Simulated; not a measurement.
# ZnSiAs2: a trial structure relaxed

Where does ZnSiAs2 go from the start given, structure listed in a database for this formula (I-42d, No. 122)?

Computed with an electronic-structure code (DFT PBE, scalar-relativistic, plane waves, PAW, unless a step's input says otherwise).

## (1) The structure to begin with

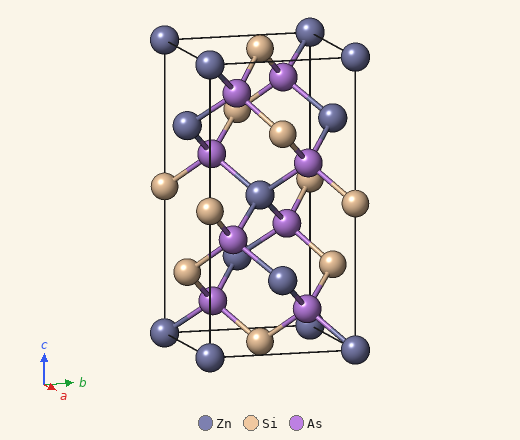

The starting structure, seen slightly off an axis (zinc blue, silicon light orange, arsenic purple). Atoms on the faces are drawn again on the opposite ones. The cell drawn here is the conventional one.

Coordinates:

```cif
data_structure
_symmetry_space_group_name_H-M 'I-42d'
_symmetry_Int_Tables_number 122
_cell_length_a 5.6070
_cell_length_b 5.6070
_cell_length_c 10.9387
_cell_angle_alpha 90.000
_cell_angle_beta 90.000
_cell_angle_gamma 90.000
_cell_volume 343.89
loop_
_atom_site_label
_atom_site_type_symbol
_atom_site_symmetry_multiplicity
_atom_site_Wyckoff_symbol
_atom_site_fract_x
_atom_site_fract_y
_atom_site_fract_z
_atom_site_occupancy
Zn1 Zn 4 a 0.00000 0.00000 0.00000 1
Si1 Si 4 b 0.50000 0.50000 0.00000 1
As1 As 8 d 0.73721 0.75000 0.12500 1
```

## (2) A first look at the start

input.yaml

```yaml
crystal:
  lattice:
    - [-2.8034814401, 2.8034814401, 5.4693400406]
    - [2.8034814401, -2.8034814401, 5.4693400406]
    - [2.8034814401, 2.8034814401, -5.4693400406]
  atoms:
    - { symbol: Zn, position: [0.0, 0.0, 0.0] }
    - { symbol: Zn, position: [0.75, 0.25, 0.5] }
    - { symbol: Si, position: [0.5, 0.5, 0.0] }
    - { symbol: Si, position: [0.25, 0.75, 0.5] }
    - { symbol: As, position: [0.875, 0.86220828, 0.48720828] }
    - { symbol: As, position: [0.13779172, 0.625, 0.01279172] }
    - { symbol: As, position: [0.61220828, 0.125, 0.98720828] }
    - { symbol: As, position: [0.375, 0.38779172, 0.51279172] }
basis:
  ecutwfc: 420
kpoints:
  mp_grid: { grid: [4, 4, 4] }
hamiltonian:
  xc: pbe
scf:
  occupations: { method: gaussian, width: 0.1 }
  lower_state_search: "off"
output:
  forces: true
  stress: true
  eigenvalues: true
```

Launch:

```bash
$ dft run input.yaml --threads 1 --pin off --max-ram 2560MiB --backend cpu --events-out ev --progress --plain --runs-dir out
```

What it wrote:

```text
[... 37 lines left out ...]
SCF 1 converged in 8 iterations: F = -27335.774718 eV  dr2 = 7.93e-9
SCF converged after 8 iterations
Free energy (F): -27335.774718 eV
Harris-Foulkes:  -27335.774718 eV  (|F-HF|=2.35e-9)
Internal energy: -27335.774718 eV  (E = F + TS)
E sigma→0 (E₀):  -27335.774718 eV
Fermi energy:    8.512634 eV
--- Per-component energies (eV) ---
  E_band       = -987.622081
  E_kinetic    = 757.918940
  E_local      = -11745.598802  (includes V_loc(G=0)·N_el)
  E_nonlocal   = -1407.007342
  E_hartree    = 5894.575665
  E_xc         = -703.220342
  E_vxc        = -516.629828  (∫ρ·V_xc dr)
  E_paw        = -12018.957239  (= ΣΔE_a)
  E_vpaw       = 134.536926  (= ΣTr[D̂ρ^β])
  E_aug_tail   = -0.000708  (compensation charges beyond the density's cutoff)
  E_ewald      = -8113.484890
  E_smearing   = -0.000000  (= −TS)
  E_closure    = 0.000000  (closes the sum)
  Σ components = -27335.774718   (vs F -27335.774718, Δ=0.00e0)
--- Forces (eV/Å), atoms counted from 1 ---
  atom   1  Zn     0.00000000     0.00000000     0.00000000
  atom   2  Zn     0.00000000    -0.00000000     0.00000000
  atom   3  Si     0.00000000     0.00000000     0.00000000
  atom   4  Si     0.00000000    -0.00000000     0.00000000
  atom   5  As     0.03347549    -0.00000000     0.00000000
  atom   6  As    -0.00000000    -0.03347549     0.00000000
  atom   7  As    -0.00000000     0.03347549     0.00000000
  atom   8  As    -0.03347549     0.00000000     0.00000000
  max |Σ_I F_I| component: 2.08e-17 eV/Å
--- Stress (GPa, compression-positive) ---
        2.328248       0.000000       0.000000
        0.000000       2.328248      -0.000000
        0.000000      -0.000000       2.206967
  P = ⅓ Tr σ = 2.2878 GPa (22.878 kbar)
--- Band table (eV; the first three rows and the last of 13) ---
  k-point 0: bands = ["-27.2780", "-27.2767", "-27.2762", "-27.2762", "-27.2753", "-27.2752", "-27.2744", "-27.2744", "-27.2203", "-27.2193", "-27.2191", "-27.2191", "-27.1971", "-27.1965", "-27.1953", "-27.1953", "-27.1834", "-27.1832", "-27.1832", "-27.1832", "-5.1971", "-2.7698", "-2.7698", "-2.7590", "-0.6051", "0.9936", "1.0321", "1.0321", "1.0712", "1.1519", "1.1578", "1.1728", "1.2639", "1.2639", "1.2678", "1.4820", "3.0876", "3.7540", "3.7540", "3.9981", "4.3807", "5.5468", "5.5468", "7.8150", "7.8150", "7.9461", "9.0795", "9.1066", "9.6751", "10.9105", "10.9105", "11.1614", "12.7069", "12.7069", "12.8562"]
  k-point 1: bands = ["-27.2776", "-27.2767", "-27.2763", "-27.2762", "-27.2752", "-27.2752", "-27.2746", "-27.2746", "-27.2200", "-27.2193", "-27.2193", "-27.2193", "-27.1966", "-27.1963", "-27.1956", "-27.1956", "-27.1835", "-27.1835", "-27.1831", "-27.1830", "-4.8165", "-3.2629", "-3.0674", "-2.8216", "-0.1339", "0.7950", "1.0080", "1.0291", "1.0937", "1.1090", "1.1254", "1.1721", "1.1965", "1.2573", "1.3110", "1.5516", "2.8157", "3.6027", "4.3482", "4.6902", "4.8532", "5.1624", "5.9171", "6.3262", "6.7255", "7.6144", "9.7456", "10.1813", "10.6381", "11.4189", "11.6195", "11.6932", "12.3550", "12.3644", "12.7071"]
  k-point 2: bands = ["-27.2770", "-27.2770", "-27.2763", "-27.2763", "-27.2752", "-27.2752", "-27.2747", "-27.2747", "-27.2196", "-27.2196", "-27.2193", "-27.2193", "-27.1962", "-27.1962", "-27.1959", "-27.1959", "-27.1836", "-27.1836", "-27.1830", "-27.1830", "-3.9766", "-3.9766", "-3.1779", "-3.1779", "0.5193", "0.5193", "1.0199", "1.0199", "1.1168", "1.1168", "1.1482", "1.1482", "1.1758", "1.1758", "1.2925", "1.2925", "2.8109", "2.8109", "4.2599", "4.2599", "6.0697", "6.0697", "6.8087", "6.8087", "7.3064", "7.3064", "9.1806", "9.1806", "10.6667", "10.6667", "11.6847", "11.6847", "12.1322", "12.1322", "13.8012"]
  k-point 12: bands = ["-27.2780", "-27.2780", "-27.2755", "-27.2755", "-27.2752", "-27.2752", "-27.2747", "-27.2747", "-27.2198", "-27.2198", "-27.2191", "-27.2191", "-27.1968", "-27.1968", "-27.1952", "-27.1952", "-27.1833", "-27.1833", "-27.1832", "-27.1832", "-4.3232", "-4.3232", "-2.7995", "-2.7995", "0.4637", "0.4637", "1.0523", "1.0523", "1.0703", "1.0703", "1.1532", "1.1532", "1.1964", "1.1964", "1.4317", "1.4317", "4.0313", "4.0313", "4.3965", "4.3965", "5.4878", "5.4878", "6.0119", "6.0119", "6.7527", "6.7527", "9.2727", "9.2727", "9.4477", "9.4477", "10.2949", "10.2949", "11.3951", "11.3951", "14.0715"]
```

Wall time 9.2 s (1 thread of Arm Neoverse V2, shared host); peak memory 0.44 GiB.

Read-out: pressure 2.3 GPa, largest force 0.03 eV/Å, gap on this mesh 1.13 eV. By this gap the next run takes a mesh of 8×8×8 and a smearing of 0.02 eV.

(Part 1 of 2 ends here.)
